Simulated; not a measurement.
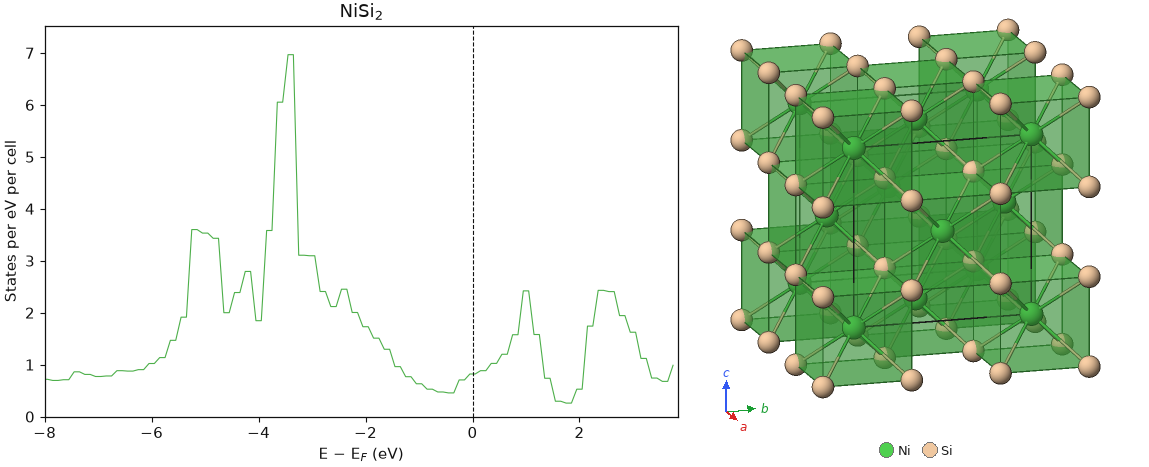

Density of states, beside the structure. Energies are counted from the Fermi level.

Input of the run:

```yaml
crystal:
  lattice:
    - [0.0, 2.703, 2.703]
    - [2.703, 0.0, 2.703]
    - [2.703, 2.703, 0.0]
  atoms:
    - { symbol: Ni, position: [0.0, 0.0, 0.0], spin: 1.0 }
    - { symbol: Si, position: [0.75, 0.75, 0.75] }
    - { symbol: Si, position: [0.25, 0.25, 0.25] }
kpoints:
  mp_grid: { grid: [9, 9, 9] }
scf:
  occupations: { method: fermi_dirac, width: 0.05 }
hamiltonian:
  xc: pbesol
  pseudopotentials: { kind: all_electron, lapw: { basis_error: 0.002 } }
magnetization:
  spin_polarized: true
output:
  forces: true
  stress: true
  eigenvalues: true
  dos: { projected: false, de: 0.2, e_range: [-10, 6] }
```

System: fluorite-type NiSi2, space group Fm-3m, 3 atoms in the primitive cell.

Method: PBEsol, all-electron LAPW, collinear spin, ferromagnetic start that ends with little or no moment, no spin-orbit coupling, 9×9×9 k mesh in the self-consistent step, Fermi-Dirac smearing of 0.05 eV.

> What is the density of states at the Fermi level?

It is a metal. The density of states at the Fermi level is about 0.82 per eV and cell (mean within 0.25 eV), or 0.27 per atom.

The density of states comes from the program's own step for it, whose mesh and broadening can differ from those of the self-consistent step.

The run behind this (3 atoms in its input) took 12 s of wall time on 4 threads of AMD EPYC 7R43 (Zen 3), with a peak memory of 0.47 GiB. The command was `dft run input.yaml --threads 4 --pin off --max-ram 12288MiB --backend cpu --events-out ev --progress --plain --runs-dir out`. The host was shared with other jobs. The program was a development build.
